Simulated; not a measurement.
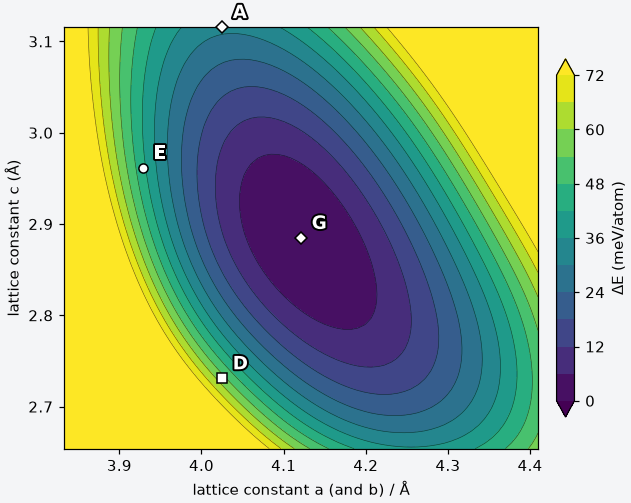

Al2Cu (P4/mmm, No. 123; 3 atoms in the cell). The energy is mapped over the lattice constants a and c of the conventional cell. Coordinates scanned: (1) lattice constant a (and b); (2) lattice constant c. Nothing is relaxed (symmetry fixes all fractional coordinates). The scan uses a 7 × 7 grid. All energies are given in meV/atom relative to the lowest grid point. These are results of DFT PBE, scalar-relativistic, plane waves, PAW, not measurements. Settings: cutoff 520 eV, k-mesh 10×10×14 in the order of the run's cell vectors, gaussian smearing 0.15 eV, no spin polarisation.

Drawn: filled contours, one colour for all values above the top of the scale, lettered points. Between grid points the surface is interpolated.

Question: What kind of point is each of D, E, G: minimum, saddle, maximum or slope?

Answer: D: on a slope; E: on a slope; G: minimum. (In these two coordinates alone; a stationary point may lie a little off the grid point.)

Question: Rank the lettered points by energy, lowest first.

Answer: G (0 meV/atom), A (32 meV/atom), E (44 meV/atom), D (56 meV/atom).

PAW datasets: the set soft_1.

Time and hardware: a run of the calculation behind this (3 atoms in its input) took 9.6 min of wall time on 2 threads of Arm Neoverse N1. The command was `dft run input.yaml --threads 2 --pin off --max-ram 4096MiB --backend cpu --events-out ev --progress --plain --runs-dir out`. The host was shared, and the program was a development build.
